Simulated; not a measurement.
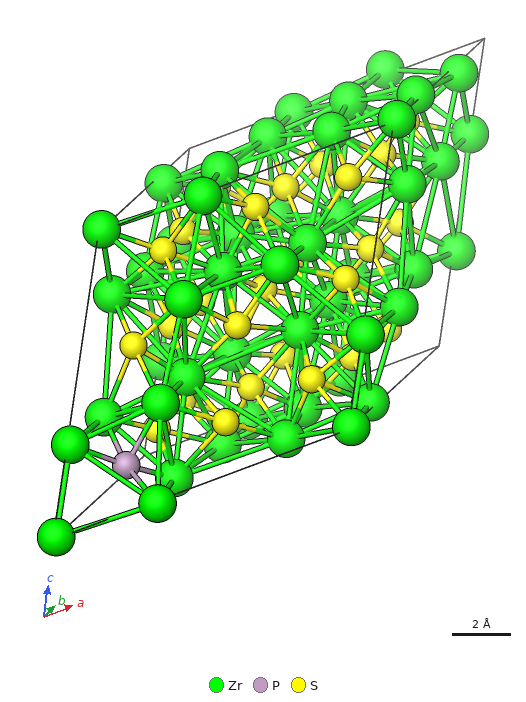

Figure 1. The input geometry (ball-and-stick view of the cell of the calculation, seen slightly off an axis).

Single-point calculation of Zr27PS26 (part 1 of 2)

The run: single-point calculation of Zr27PS26 (defect cell, 54 atoms in the cell). Method and program: DFT PBE, scalar-relativistic, plane waves, PAW, spin-polarised.

The structure derives from an entry of the Crystallography Open Database.

The program's output:
```
Warning: the band count 263 (scf.n_extra_bands) hosts the net moment |M| = 0.3200 μB (N_el = 485) but caps the reachable moment at 2·n_bands − N_el = 41.0000 μB, below the 297 bands that the automatic rule leaves for it — a moment growing past the seed, or the majority channel's smearing tail, pins there with fewer empty majority states than that count leaves; raise or omit scf.n_extra_bands unless the cap is intended
Warning: checkpoint.read: spin seed differs: saved 0654d7c7a50f…, current 411c285764e9…; the loaded state replaces the seed-built initial guess (but the starting_ns of a DFT+U solve that opens without the state's occupation matrices), so the run may converge into the producing seed's basin, or, where the symmetry group that follows from this deck's starting moments and starting_ns does not hold the saved magnetisation, lose that magnetisation at its first build. Where atoms have moved since the state was saved, this difference can also decide whether moments are moved with them. A self-consistent run of this deck without the state starts from its starting moments and, under a DFT+U term, its starting_ns
scf.n_extra_bands = 20 over 243 filled bands (N_el = 485.0): the run solves 263 bands
Engine: dft, x86_64-unknown-linux-gnu
Pseudopotentials: kind: paw
Pseudopotential: Zr, paw, valence charge 12, recommended cutoff 420 eV (normal), Zr.paw
Pseudopotential: P, paw, valence charge 5, recommended cutoff 420 eV (normal), P.paw
Pseudopotential: S, paw, valence charge 6, recommended cutoff 420 eV (normal), S.paw
Functional definition: PBE
  parameter kappa = 0.804
  parameter beta = 0.06672455060314922
  exchange = pbe_x(kappa = kappa, mu = beta*pi^2/3)
  correlation = pbe_c(beta = beta)
Crystal: 54 atoms, lattice volume = 976.746 Å³
Basis set: ecut = 420 eV, 19195 PW (Γ), exchange–correlation on 150×150×150 points (8 copies of the dense FFT grid, shifted against one another)
Bands: 263, of which v1, the nominal top of the filled ones, is band 243 counted from 1 (242 counted from 0)
Symmetry: 1 space group operations
Space group: P1 (ITA 1), of the structure as read, at distance tolerance 9.9e-5 Å
Magnetic group: BNS 1.1 (UNI 1), of the structure as read, at distance tolerance 9.9e-5 Å
k-points: 1
Non-local potential: Zr, projectors of the file, l = 0: 3, l = 1: 2, l = 2: 2, l = 3: 2
Non-local potential: P, projectors of the file, l = 0: 2, l = 1: 2, l = 2: 2
Non-local potential: S, projectors of the file, l = 0: 2, l = 1: 2, l = 2: 2
PAW form: soft (Blöchl's): semilocal exchange-correlation on the pseudo side does not see the compensation charge
PAW one-centre angular grid: Zr, 590 points (default); XC on 64 Gauss nodes
PAW one-centre angular grid: P, 110 points (default); XC on 64 Gauss nodes
PAW one-centre angular grid: S, 110 points (default); XC on 64 Gauss nodes
Initial density: read from a saved state, or passed on in memory by an earlier SCF of this step, an earlier step, the calling program or the single point that the run made first
Stability of the state it starts from, as read at its close in the collinear treatment: not read negative (Ritz values of 1 − χ₀K, real part plus size of imaginary part, from 0.14 to 0.24, by its mixing steps under no symmetry); its run was given moments
Starting moments: Σ|m| = 0.36 μB on 19 of 54 sites; this step starts from the density that it was given
Initial wavefunctions: pseudopotential atomic-orbital guess
Functional: x = pbe(κ = 0.804, μ = 0.2195149727645171), c = pbe(β = 0.06672455060314922)
iter 1 solved again at ethr=4.98e-7 eV; its pass at ethr=3.10e-3 eV (dr2=2.42e-3 eV) is discarded
SCF iter   1: F=—  HF=-137248.243311 eV  |F-HF|=—  |Δ(HF+E_count)|=         —  Δρ=1.54e-6 (↑1.28e-6 ↓1.54e-6)  dr2=1.30e-7  dr2_m=2.29e-9  M=0.674 μB ∫|m|=0.892 μB  β_m=0.30  ethr=4.98e-7  ⟨swp⟩=4.0  Hψ=3495  notcnv=0
eigensolver tolerance schedule: the retry pair's looser diagonalisation over-reported the residual by 18588.67 of it (diagonalisation noise at an unbounded share of the residual, at the tolerance the schedule requests for it); recorded, not acted on — ethr = c·dr2/N_el stays at c = 1.0e-1
preconditioner: auto → Resta (q_TF=auto, 2.428 Å⁻¹)  ε∞=9.2  [insulator: Δε(μ)=0.069 eV  Ē_g=6.806 eV  σ=0.050 eV  W_gap=0.67  n_scr=258 (ndim 8)  ℏωp=19.5 eV  f_vac=0.000  D(μ)=13.98/eV (n_scr^D=64)  ε∞_Penn≈9.2]
spin=Collinear: Resta preconditioning applied to the charge; magnetization (m = ρ↑ − ρ↓) channel mixes plain (no charge-response kernel on spin).
SCF iter   2: F=—  HF=-137248.245190 eV  |F-HF|=—  |Δ(HF+E_count)|=   1.88e-3  Δρ=5.95e-7 (↑5.76e-7 ↓5.95e-7)  dr2=5.24e-8  dr2_m=6.97e-11  M=0.674 μB ∫|m|=0.892 μB  β_m=0.25  ethr=2.06e-11  ⟨swp⟩=2.0  Hψ=2196  notcnv=0
SCF iter   3: F=-137248.245190 eV  HF=-137248.245190 eV  |F-HF|=1.33e-8  |Δ(HF+E_count)|=   3.64e-9  Δρ=3.69e-7 (↑3.58e-7 ↓3.69e-7)  dr2=1.50e-8  dr2_m=4.80e-11  M=0.674 μB ∫|m|=0.892 μB  ethr=1.08e-11  ⟨swp⟩=1.0  Hψ=1074  notcnv=0
SCF 1 converged in 3 iterations: F = -137248.245190 eV  dr2 = 1.50e-8
  greatest PAW one-centre occupation: 0.996 electrons in one spin orbital (limit 2), on the Zr atom at site 8 (counted from 0), in its partial waves of l = 0
NSCF: frozen V_eff on 1 k-points
SCF converged after 3 iterations
Magnetization: 0.6735 μB (242.8368 up, 242.1632 down)
Absolute magnetization: 0.8990 μB (∫|ρ↑−ρ↓|, with the PAW one-centre terms)
Spin contamination: 0.0041 ħ² per cell (⟨S²⟩ above its minimum at these occupations)
Per-site moments (μB) at R_I (Å): [(0.008791502104552918, 1.0486851993219317), (0.015967200049939477, 1.034943806157772), (0.030173998593662082, 1.0712014636244462), (0.026805985608855068, 1.0788695881871397), (0.026141233490926057, 1.0839070258662662), (0.022307116910367783, 1.0402524329303109), (-0.0008877241312657041, 1.0675186399467265), (-0.0058364167979097535, 1.034606975761055), (-2.0719491392354998e-5, 0.9897115459978411), (0.02153258610875206, 1.089004284242967), (0.04249305292152809, 1.0529222859570544), (-0.000739021656925194, 1.0726603963982086), (0.004488467231867903, 1.0404752551204879), (0.013225406395027742, 1.050530328556255), (-0.0061291872558822584, 1.0560573381613667), (0.02647356821259276, 1.0679533267073442), (0.01422476582341421, 1.0024324411347425), (0.017119758193899774, 1.0723533279067743), (0.0008481368706774912, 1.0060573607531484), (0.004618408122076906, 1.051907299409626), (0.017264112314218785, 1.081952250986393), (0.02149727982663449, 1.0506576310628175), (0.0005669860268958542, 1.070935682269627), (0.014400628007021243, 1.0448031490404626), (0.005975332496432929, 1.0802030663414945), (0.0017049329729375993, 1.0729895322950458), (0.0011075677491181402, 1.077187889371367), (0.005936668651600366, 1.034943806157772), (-0.0006992434664548191, 1.050530328556255), (0.0009964923480542517, 1.0486851993219317), (0.00040945302967629576, 1.0595847725394965), (-7.872735833747377e-5, 1.1266177922378198), (0.0006309275511641072, 1.0394095484017771), (0.0034419625689949104, 1.064971710141498), (-0.0010602674632450581, 1.0544285621305898), (0.004232089608352469, 1.0675186399467265), (-6.53831177173511e-5, 1.0787704363279753), (0.0015215641299190876, 1.0562280094008503), (0.0006336614611171755, 1.0744559257554054), (0.0007375959090280822, 1.0373759214446614), (0.0004849200655434162, 1.0560573381613667), (0.0005699021302009912, 1.0808794915395288), (0.0018957555835094736, 1.0024324411347425), (-0.00012667406272468118, 1.051907299409626), (0.0004549269373234465, 1.0679533267073442), (0.0007549334536868325, 1.0629196853832814), (0.002250645560170688, 1.0448031490404626), (0.00016161809889596266, 1.0842317791568432), (0.0002004806700162983, 1.070935682269627), (0.0005379844122746369, 1.0361523941457622), (0.0016285836845926353, 1.0402524329303109), (-7.04195734166899e-5, 1.0325706225559819), (0.0009042454254479533, 1.0724987193028905), (0.0018875128618427502, 0.9897115459978411)]
Free energy (F): -137248.245190 eV
Harris-Foulkes:  -137248.245190 eV  (|F-HF|=1.33e-8)
Internal energy: -137248.227712 eV  (E = F + TS)
E sigma→0 (E₀):  -137248.236451 eV
Entropy (-TS):   -0.017478 eV (-0.324 meV/atom)
Fermi energy:    14.170762 eV
--- Per-component energies (eV) ---
  E_band       = -1955.878304
  E_kinetic    = 11961.061674
  E_local      = -19320.747312  (includes V_loc(G=0)·N_el)
  E_nonlocal   = 2916.555205
  E_hartree    = 6182.864107
  E_xc         = -7011.835792
  E_vxc        = -7574.047325  (∫ρ·V_xc dr)
  E_paw        = -95937.134537  (= ΣΔE_a)
  E_vpaw       = -2304.432915  (= ΣTr[D̂ρ^β])
  E_aug_tail   = 0.000712  (compensation charges beyond the density's cutoff)
  E_ewald      = -36038.991768
  E_smearing   = -0.017478  (= −TS)
  E_closure    = -0.000000  (closes the sum)
  Σ components = -137248.245190   (vs F -137248.245190, Δ=0.00e0)
--- Forces (eV/Å), atoms counted from 1 ---
  atom   1  Zr    -0.00671188    -0.00622395    -0.01051754
  atom   2  Zr     0.02357676     0.01509653     0.02719019
  atom   3  Zr     0.00283936    -0.01426363    -0.01873863
  atom   4  Zr     0.00814079     0.00803984     0.00832399
  atom   5  Zr     0.04356240    -0.02538111     0.03168839
  atom   6  Zr     0.00486574     0.00874147    -0.01485384
  atom   7  Zr    -0.00115691     0.00355357     0.01769098
  atom   8  Zr    -0.00881404     0.00616343     0.00017433
  atom   9  Zr     0.00278297    -0.03433023    -0.00190830
  atom  10  Zr    -0.01528775    -0.01875149    -0.01015328
  atom  11  Zr     0.04187727     0.03414451     0.00242007
  atom  12  Zr     0.00899148    -0.01093664     0.00122788
  atom  13  Zr    -0.02805761    -0.01662797    -0.01626104
  atom  14  Zr    -0.00265819     0.00141246    -0.00568190
  atom  15  Zr     0.01262121    -0.00790197     0.00011967
  atom  16  Zr    -0.01099163     0.00067982     0.00019251
  atom  17  Zr    -0.00952711    -0.00421032    -0.01800594
  atom  18  Zr    -0.00146100    -0.01002265     0.00392591
  atom  19  Zr     0.00108481     0.01986827     0.02673720
  atom  20  Zr     0.01129355     0.00272717    -0.00374059
  atom  21  Zr    -0.02245383     0.00807717    -0.01329442
  atom  22  Zr    -0.00332221    -0.00254157     0.00944249
  atom  23  Zr    -0.00232411     0.00986686    -0.02106220
  atom  24  Zr     0.00108887     0.01662408    -0.03609746
  atom  25  Zr    -0.02365200     0.00563826    -0.00081760
  atom  26  Zr    -0.00988084     0.00916486     0.01317293
  atom  27  Zr     0.03534921     0.00715157     0.02117830
  atom  28  P     -0.00531135    -0.01812476    -0.01489412
  atom  29  S     -0.03249662     0.00070899     0.01088891
  atom  30  S     -0.00885854    -0.01399965    -0.00897038
  atom  31  S      0.00630050     0.01087311    -0.00553140
  atom  32  S     -0.00762043    -0.00228928     0.00936056
  atom  33  S     -0.00557539     0.00633693    -0.01594025
  atom  34  S      0.01369052    -0.01177789    -0.00394481
  atom  35  S     -0.00614873     0.00138019    -0.00170406
  atom  36  S      0.00523244    -0.01154516    -0.00331482
  atom  37  S      0.00615904     0.02398219     0.02235183
  atom  38  S     -0.01014724    -0.00186203     0.01582945
  atom  39  S     -0.00554399    -0.00350350     0.03240526
  atom  40  S     -0.00614966     0.00284615    -0.00446603
  atom  41  S     -0.01286546    -0.00903793     0.00575110
  atom  42  S      0.00436915     0.00511337     0.01492356
  atom  43  S     -0.00372984     0.01731275     0.00752504
  atom  44  S     -0.01024826     0.00683057    -0.01597799
  atom  45  S      0.00326473     0.00043473    -0.00606392
  atom  46  S     -0.01056890     0.00312773    -0.00241337
  atom  47  S     -0.00041366    -0.00003260     0.01860474
  atom  48  S      0.00625491    -0.00114047    -0.01079242
  atom  49  S      0.00953661     0.00368639    -0.00340295
  atom  50  S     -0.01053752     0.00312896    -0.01354021
  atom  51  S      0.01595037    -0.00667297    -0.01406485
  atom  52  S      0.00989827    -0.00300552    -0.00057523
  atom  53  S     -0.02017377    -0.00049549    -0.00192442
  atom  54  S      0.02397622    -0.00800496    -0.00240960
  max |Σ_I F_I| component: 6.17e-5 eV/Å
--- Band table (eV) ---
```

Timing: the run behind this (54 atoms in its input, 3 SCF iterations) took 15 s of wall time on 8 threads of Intel Xeon Platinum 8259CL (Skylake/Cascade Lake), with a peak memory of 3 GiB. Command: `dft run input.yaml --threads 8 --pin off --max-ram 16384MiB --backend cpu --events-out ev --progress --plain --runs-dir out`. The machine was shared, so the time is rough. The program was a development build.
